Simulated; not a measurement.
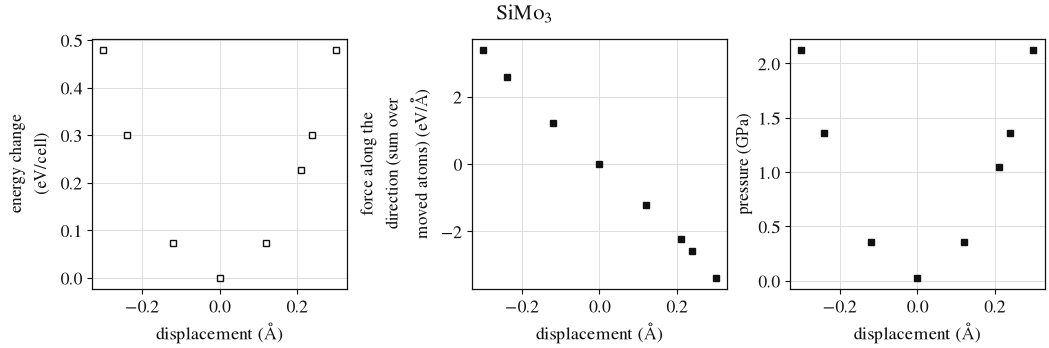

The picture above shows the energy change, force along the direction (sum over moved atoms) and pressure against displacement for SiMo₃, space group Pm-3n (No. 223).

The given structure:
```
CELL_PARAMETERS angstrom
4.86159 0.00000 0.00000
0.00000 4.86159 0.00000
0.00000 0.00000 4.86159
ATOMIC_POSITIONS crystal
Si 0.00000 0.00000 0.00000
Si 0.50000 0.50000 0.50000
Mo 0.25000 0.00000 0.50000
Mo 0.50000 0.75000 0.00000
Mo 0.75000 0.00000 0.50000
Mo 0.50000 0.25000 0.00000
Mo 0.00000 0.50000 0.75000
Mo 0.00000 0.50000 0.25000
```

How it was computed, with an electronic-structure code: one atom of a crystal moved along a line, all else fixed, by plane-wave density functional theory with PAW datasets, free energies less that of the undisturbed cell, pressure positive in compression; scalar-relativistic. Level: PBEsol, no spin polarisation.

wave cutoff 420 eV; k mesh 8×8×8; occupations Gaussian; smearing width 0.15 eV; k shift (0, 0, 0) (mesh steps); start relaxed; moved atom 1; direction (0, 0, 1) (Cartesian unit vector).

The points at displacement −0.24, −0.12, 0.06, 0.18 and 0.3 follow from computed ones by symmetry.

The points at displacement −0.18 Å, −0.06 Å, 0.06 Å, 0.15 Å, 0.18 Å and 0.27 Å are left out of the plot. What values does the calculation give there?

```json
{"displacement (Å)": "-0.18", "energy change (eV/cell)": "0.1657", "force along the direction (sum over moved atoms) (eV/Å)": "1.88", "pressure (GPa)": "0.772"}
{"displacement (Å)": "-0.06", "energy change (eV/cell)": "0.0180", "force along the direction (sum over moved atoms) (eV/Å)": "0.60", "pressure (GPa)": "0.109"}
{"displacement (Å)": "0.06", "energy change (eV/cell)": "0.0180", "force along the direction (sum over moved atoms) (eV/Å)": "-0.60", "pressure (GPa)": "0.109"}
{"displacement (Å)": "0.15", "energy change (eV/cell)": "0.1143", "force along the direction (sum over moved atoms) (eV/Å)": "-1.55", "pressure (GPa)": "0.543"}
{"displacement (Å)": "0.18", "energy change (eV/cell)": "0.1657", "force along the direction (sum over moved atoms) (eV/Å)": "-1.88", "pressure (GPa)": "0.772"}
{"displacement (Å)": "0.27", "energy change (eV/cell)": "0.3833", "force along the direction (sum over moved atoms) (eV/Å)": "-2.98", "pressure (GPa)": "1.718"}
```

Run times: 9 of the runs behind this (PBEsol single point; inputs of 8 atoms) took 26 to 39 s of wall time each (median 28 s), on 2 threads of AMD EPYC (Zen 3) or Intel Xeon Platinum 8488C (Sapphire Rapids). Launch command: `dft run input.yaml --threads 2 --pin off --max-ram 5120MiB --backend cpu --events-out ev --progress --plain --runs-dir out`. The hosts were shared with other jobs. The program was a development build.
